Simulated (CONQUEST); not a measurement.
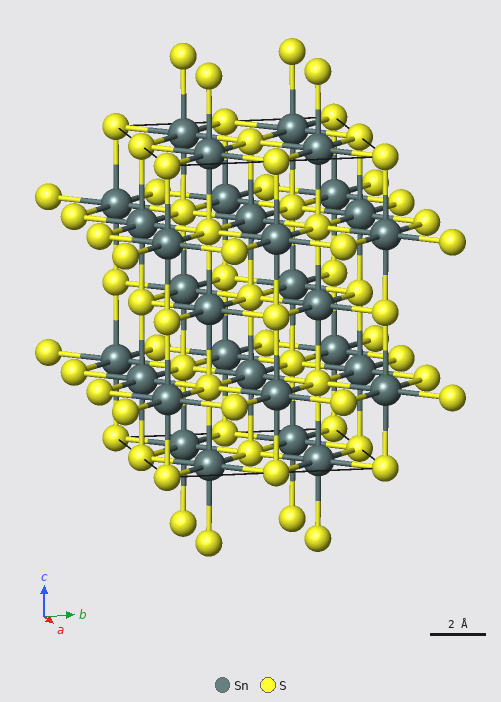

**Figure 1.** The structure as given in the input (ball-and-stick view of the cell of the calculation, seen slightly off an axis; bonded neighbours outside the cell are drawn too). Near neighbours in the crystal (not all of them lie inside the picture): Sn has 6 S at 2.86 to 2.94 Å; S has 6 Sn at 2.86 to 2.94 Å.

SnS: polarisation calculation

The run: polarisation calculation of SnS (32 atoms in the cell). Method and program: Kohn-Sham DFT of a periodic cell, BP86, PseudoDojo NC PBE, no spin polarisation (CONQUEST 1.3).

The structure derives from an entry of the Crystallography Open Database. It belongs to a series of runs on one base structure; here: atoms moved at random by about 0.02 A.

## The input
```
IO.Title SnS
IO.Coordinates coords.dat
IO.FractionalAtomicCoords F
IO.Iprint 2
IO.Iprint_init 1
General.NumberOfSpecies 2
General.PseudopotentialType hamann
General.FunctionalType -106132
General.DifferentFunctional T
AtomMove.TypeOfRun static
AtomMove.FullStress T
Grid.GridCutoff 80
DM.SolutionMethod diagon
Diag.MPMesh T
Diag.GammaCentred T
Diag.MPMeshX 1
Diag.MPMeshY 1
Diag.MPMeshZ 1
Diag.kT 0.00367493
minE.SCTolerance 1e-6
SC.MaxIters 100
IO.AtomChargeOutput T
General.CalcPol T
General.PolDir 0
%block ChemicalSpeciesLabel
1 118.710 Sn
2 32.070 S
%endblock
```

Run as:
```bash
Conquest
```

## What the program printed
```
Simulation cell dimensions:    15.5004 a0 x    15.5004 a0 x    21.9208 a0

      Atomic coordinates (a0)
         Atom         X         Y         Z  Species
            1    0.0246    0.0178    5.4858        1
            2    0.0246    0.0178   16.4462        1
            3    0.0246    7.7680    5.4858        1
            4    0.0246    7.7680   16.4462        1
            5    3.8997    3.8929    0.0056        1
            6    3.8997    3.8929   10.9660        1
            7    3.8997   11.6431    0.0056        1
            8    3.8997   11.6431   10.9660        1
            9    7.7748    0.0178    5.4858        1
           10    7.7748    0.0178   16.4462        1
           11    7.7748    7.7680    5.4858        1
           12    7.7748    7.7680   16.4462        1
           13   11.6499    3.8929    0.0056        1
           14   11.6499    3.8929   10.9660        1
           15   11.6499   11.6431    0.0056        1
           16   11.6499   11.6431   10.9660        1
           17    3.8391    3.8558    5.4585        2
           18    3.8391    3.8558   16.4189        2
           19    3.8391   11.6059    5.4585        2
           20    3.8391   11.6059   16.4189        2
           21    7.7142    7.7308   10.9387        2
           22    7.7142    7.7308   21.8991        2
           23    7.7142   15.4810   10.9387        2
           24    7.7142   15.4810   21.8991        2
           25   11.5893    3.8558    5.4585        2
           26   11.5893    3.8558   16.4189        2
           27   11.5893   11.6059    5.4585        2
           28   11.5893   11.6059   16.4189        2
           29   15.4644    7.7308   10.9387        2
           30   15.4644    7.7308   21.8991        2
           31   15.4644   15.4810   10.9387        2
           32   15.4644   15.4810   21.8991        2

         Monkhorst-Pack mesh:   1 x   1 x   1 gamma-centred
        This calculation includes non-local pseudopotentials,
         with a maximum core radius of      7.58370955

    Job title: SnS
    Job to be run: static calculation

    Ground state search:
      Support functions represented with PAO basis
      1:1 PAO to SF mapping
      Non-spin-polarised electrons
      Solving for the K matrix using diagonalisation
      Using Fermi-Dirac smearing

    Integration grid size:     64 x   64 x   96

    Integration grid spacing:  0.242 a0 x 0.242 a0 x 0.228 a0

    Number of species:  2
    --------------------------------------------------------
    |   #  mass (au)  Charge (e)  SF Rad (a0)  NSF  Label  |
    --------------------------------------------------------
    |   1    118.710      14.000        7.992    9  Sn     |
    |   2     32.070       6.000        6.539    4  S      |
    --------------------------------------------------------
          SCF tolerance:                 0.00000100
          SCF iterations:               100

    LibXC version:  6. 2. 2
    Using the GGA functional Becke 88
    Using the GGA functional Perdew 86

           radial cut-off to be used is taken to be max PAO cut-off radius for this species:    7.583710

           greatest ang. mom. for making density from PAOs:  2

           radial cut-off to be used is taken to be max PAO cut-off radius for this species:    6.083497

           greatest ang. mom. for making density from PAOs:  1
    Minimum blocs/proc is     6144. Maximum blocs/proc is     6144
    set_atom_dens: In set_atomic_density, electrons :     320.000000000000
 matrix_size & matrix_size_padH =          208         208

    Screened ion int: energy:   -1078.342225656139 Ha

    new_SC_potl: Starting.  Tolerance:  0.10000E-05

    PulayMixSC: Starting Pulay mixing, A_up =  0.500 A_dn =  0.500
    PulayMixSC: Spin non-polarised calculation.
          Harris-Foulkes Energy            :     -1439.076280341711708 Ha
          GroundState Energy (E-(1/2)TS)   :     -1439.094194521686177 Ha
          Free Energy (E-TS)               :     -1439.112108701660873 Ha
          DFT Total Energy                 :     -1438.224697567302428 Ha
          Total number of electrons        :       319.999999999983913
    PulayMixSC: Pulay iteration     1 residual:              0.99040E-03
          Harris-Foulkes Energy            :     -1438.794850203636770 Ha
          GroundState Energy (E-(1/2)TS)   :     -1438.799649224190489 Ha
          Free Energy (E-TS)               :     -1438.804448244744208 Ha
          DFT Total Energy                 :     -1438.731208804879316 Ha
          Total number of electrons        :       320.000192718125220
    PulayMixSC: Pulay iteration     2 residual:              0.29454E-03
          Harris-Foulkes Energy            :     -1438.760773484423453 Ha
          GroundState Energy (E-(1/2)TS)   :     -1438.769384221509654 Ha
          Free Energy (E-TS)               :     -1438.777994958596082 Ha
          DFT Total Energy                 :     -1438.759820142096032 Ha
          Total number of electrons        :       320.000352466609968
    PulayMixSC: Pulay iteration     3 residual:              0.59028E-04
          Harris-Foulkes Energy            :     -1438.758244735934113 Ha
          GroundState Energy (E-(1/2)TS)   :     -1438.767728190952994 Ha
          Free Energy (E-TS)               :     -1438.777211645971875 Ha
          DFT Total Energy                 :     -1438.758127490535799 Ha
          Total number of electrons        :       320.000596717891767
    PulayMixSC: Pulay iteration     4 residual:              0.14435E-04
          Harris-Foulkes Energy            :     -1438.758668879172546 Ha
          GroundState Energy (E-(1/2)TS)   :     -1438.767909927406208 Ha
          Free Energy (E-TS)               :     -1438.777150975639643 Ha
          DFT Total Energy                 :     -1438.758668226947975 Ha
          Total number of electrons        :       320.000569704983718
    PulayMixSC: Pulay iteration     5 residual:              0.12623E-05
          Harris-Foulkes Energy            :     -1438.758697070574499 Ha
          GroundState Energy (E-(1/2)TS)   :     -1438.767923708136323 Ha
          Free Energy (E-TS)               :     -1438.777150345698374 Ha
          DFT Total Energy                 :     -1438.758697034221768 Ha
          Total number of electrons        :       320.000569199735878
    PulayMixSC: Pulay iteration     6 residual:              0.32257E-06
    PulayMixSC: Reached SCF tolerance of  0.32257E-06 after      6 iterations
      | Number of electrons      =       320.000569
      |* band energy as 2Tr[K.H] =      -208.476052462034232 Ha
      |  screened ion-ion energy =     -1078.342225656138908 Ha
      |  Ha correction           =         2.932818574293263 Ha
      |  XC correction           =      -154.873350668034760 Ha
      | GS Energy as E-(1/2)TS   =     -1438.767923708136323 Ha
      | Free Energy as E-TS      =     -1438.777150345698374 Ha
      |* Harris-Foulkes energy   =     -1438.758697070574499 Ha
      |* DFT total energy        =     -1438.758697034221768 Ha
      |  estimated accuracy      =        -0.000000036352731 Ha

      ========================================================

                    Bulk Polarization
                    ==================

WARNING: This system may be metallic: please take care with polarisation

    Direction:  1
    Total polarisation:        0.272897478724E-02 e / Bohr^2
    Quantum of polarisation:   0.294307469966E-02 e / Bohr^2
    Total polarisation:        0.156137654633E+00 C / m^2
    Direction:  2
    Total polarisation:        0.161561498483E-02 e / Bohr^2
    Quantum of polarisation:   0.294307469966E-02 e / Bohr^2
    Total polarisation:        0.924370337537E-01 C / m^2
    Direction:  3
    Total polarisation:        0.252938026259E-02 e / Bohr^2
    Quantum of polarisation:   0.416213615523E-02 e / Bohr^2
    Total polarisation:        0.144717900555E+00 C / m^2

    force: Forces on atoms (Ha/a0)
    force:  Atom   X              Y              Z
    force:     1   0.0022615228   0.0014242305   0.0007834938
    force:     2   0.0022615085   0.0014242217   0.0007836693
    force:     3   0.0022615228   0.0014242305   0.0007834938
    force:     4   0.0022615085   0.0014242217   0.0007836693
    force:     5   0.0022615100   0.0014242226   0.0007834762
    force:     6   0.0022615213   0.0014242295   0.0007836870
    force:     7   0.0022615100   0.0014242226   0.0007834762
    force:     8   0.0022615213   0.0014242295   0.0007836870
    force:     9   0.0022615228   0.0014242305   0.0007834938
    force:    10   0.0022615085   0.0014242217   0.0007836693
    force:    11   0.0022615228   0.0014242305   0.0007834938
    force:    12   0.0022615085   0.0014242217   0.0007836693
    force:    13   0.0022615100   0.0014242226   0.0007834762
    force:    14   0.0022615213   0.0014242295   0.0007836870
    force:    15   0.0022615100   0.0014242226   0.0007834762
    force:    16   0.0022615213   0.0014242295   0.0007836870
    force:    17  -0.0022820272  -0.0013919212  -0.0010007284
    force:    18  -0.0022820396  -0.0013919287  -0.0010007307
    force:    19  -0.0022820272  -0.0013919212  -0.0010007284
    force:    20  -0.0022820396  -0.0013919287  -0.0010007307
    force:    21  -0.0022820271  -0.0013919212  -0.0010007236
    force:    22  -0.0022820396  -0.0013919288  -0.0010007356
    force:    23  -0.0022820271  -0.0013919212  -0.0010007236
    force:    24  -0.0022820396  -0.0013919288  -0.0010007356
    force:    25  -0.0022820272  -0.0013919212  -0.0010007284
    force:    26  -0.0022820396  -0.0013919287  -0.0010007307
    force:    27  -0.0022820272  -0.0013919212  -0.0010007284
    force:    28  -0.0022820396  -0.0013919287  -0.0010007307
    force:    29  -0.0022820271  -0.0013919212  -0.0010007236
    force:    30  -0.0022820396  -0.0013919288  -0.0010007356
    force:    31  -0.0022820271  -0.0013919212  -0.0010007236
    force:    32  -0.0022820396  -0.0013919288  -0.0010007356

    force: Maximum force :        0.00228204(Ha/a0) on atom        30 in x direction
    force: Force Residual:        0.00281988 Ha/a0
    force: Total stress:        -12.61241295     0.01795459    -0.00583054 GPa
                             0.01795459   -12.65185027     0.00531642
                            -0.00583054     0.00531642    -5.86270868
    force: Average pressure:     10.37565730 GPa

    force: Finished force
    get_E_and_F: Change in energy during last step of electronic optimisation: -0.28191E-04

    BIBLIOGRAPHY: Please consider citing the following references in the conquest.bib file

    CONQUEST:         Bowler2002pt, Miyazaki2004, Nakata2020
    Basis:            Bowler2019
    DM:               Bowler:2006xr
    Pseudopotentials: Hamann2013, Bowler2019
    XC references from LibXC:

    Warnings written to file Conquest_warnings; please check
```

## File coords.dat
```
   15.5003626252     0.0000000000     0.0000000000
    0.0000000000    15.5003626252     0.0000000000
    0.0000000000     0.0000000000    21.9208230457
32
  0.0246455766   0.0177789159   5.4857736505 1 T T T
  0.0246455766   0.0177789159  16.4461851733 1 T T T
  0.0246455766   7.7679602285   5.4857736505 1 T T T
  0.0246455766   7.7679602285  16.4461851733 1 T T T
  3.8997362329   3.8928695722   0.0055678891 1 T T T
  3.8997362329   3.8928695722  10.9659794119 1 T T T
  3.8997362329  11.6430508848   0.0055678891 1 T T T
  3.8997362329  11.6430508848  10.9659794119 1 T T T
  7.7748268892   0.0177789159   5.4857736505 1 T T T
  7.7748268892   0.0177789159  16.4461851733 1 T T T
  7.7748268892   7.7679602285   5.4857736505 1 T T T
  7.7748268892   7.7679602285  16.4461851733 1 T T T
 11.6499175455   3.8928695722   0.0055678891 1 T T T
 11.6499175455   3.8928695722  10.9659794119 1 T T T
 11.6499175455  11.6430508848   0.0055678891 1 T T T
 11.6499175455  11.6430508848  10.9659794119 1 T T T
  3.8391026894   3.8557578290   5.4584548247 2 T T T
  3.8391026894   3.8557578290  16.4188663476 2 T T T
  3.8391026894  11.6059391416   5.4584548247 2 T T T
  3.8391026894  11.6059391416  16.4188663476 2 T T T
  7.7141933457   7.7308484853  10.9386605862 2 T T T
  7.7141933457   7.7308484853  21.8990721090 2 T T T
  7.7141933457  15.4810297979  10.9386605862 2 T T T
  7.7141933457  15.4810297979  21.8990721090 2 T T T
 11.5892840020   3.8557578290   5.4584548247 2 T T T
 11.5892840020   3.8557578290  16.4188663476 2 T T T
 11.5892840020  11.6059391416   5.4584548247 2 T T T
 11.5892840020  11.6059391416  16.4188663476 2 T T T
 15.4643746583   7.7308484853  10.9386605862 2 T T T
 15.4643746583   7.7308484853  21.8990721090 2 T T T
 15.4643746583  15.4810297979  10.9386605862 2 T T T
 15.4643746583  15.4810297979  21.8990721090 2 T T T
```

## Summary

- outcome: converged
- space group (tolerance 0.01 Å): Cm (8)
- electrons treated: 320.001
- free energy: −39151.1208 eV
- Fermi energy of the self-consistent step: −3.328 eV
- gap on the k-point mesh: 0.44 eV
- pressure: 10.38 GPa
- largest force (length of the vector): 0.147 eV/Å
- hardware: 1 thread of Intel Xeon (Sapphire Rapids), 16 GiB of memory available, shared host
- wall time: 42 s
- peak memory: 1.2 GiB

## Remarks

Settings noted for this run: atoms moved at random by about 0.02 A. The settings depart from the standard set-up of this series, which can bear on the numbers. Further notes kept with the run: read_and_write: Functional in input file differs to pseudopotential but proceeding: -106132 101; buildK: This system may be metallic: please take care with polarisation. Points of doubt noted for this run: potential of other functional; small atomic basis.
